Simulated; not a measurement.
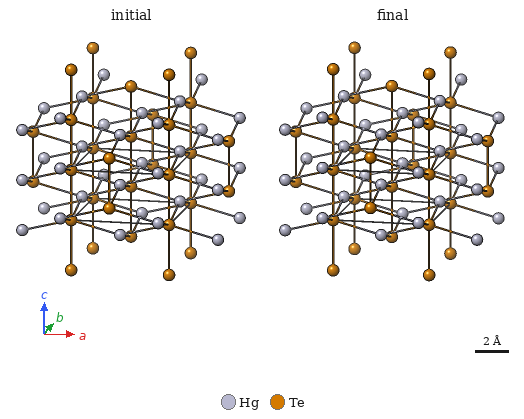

The structure of solid HgTe (set up in I-4m2) before (left) and after (right) a relaxation, at one scale.

Style: ball-and-stick. Shown: the conventional cell (2 times the calculation's cell), repeated 1 × 1 × 2 with one cell outlined, slightly off an axis. Lengths and directions refer to the drawn axes.

The calculation used DFT r2SCAN, scalar-relativistic, plane waves, PAW. Settings: plane-wave cutoff 500 eV; k-point mesh 16 × 16 × 16; occupations gaussian; smearing width 0.1 eV; no spin polarisation; cell and atoms relaxed; force threshold 0.005 eV/Å; at most 80 steps.

What changed between the two?

The run was cut off at its time limit before it had confirmed the relaxation, so the last structure need not be the relaxed one. Over 1 geometry step the energy falls by 10.5 meV per atom. All forces vanish by symmetry, so only the cell relaxes. Pressure: −1.20 GPa at the start and 0.18 GPa at the end. The atoms keep their places relative to the cell (all moves are under 0.005 Å). The volume changes by −3.4 %, with a = b 6.091 → 5.973 Å (−1.9 %), c 3.119 → 3.133 Å (+0.5 %). Near-neighbour distances that change, for instance: Hg–Te 3.144 → 3.088 Å, Te–Te 3.119 → 3.133 Å. The space group stays I-4m2 (No. 119). The run took 15 min on 1 thread of AMD EPYC (Zen 3) (shared host), peak memory 0.96 GiB.
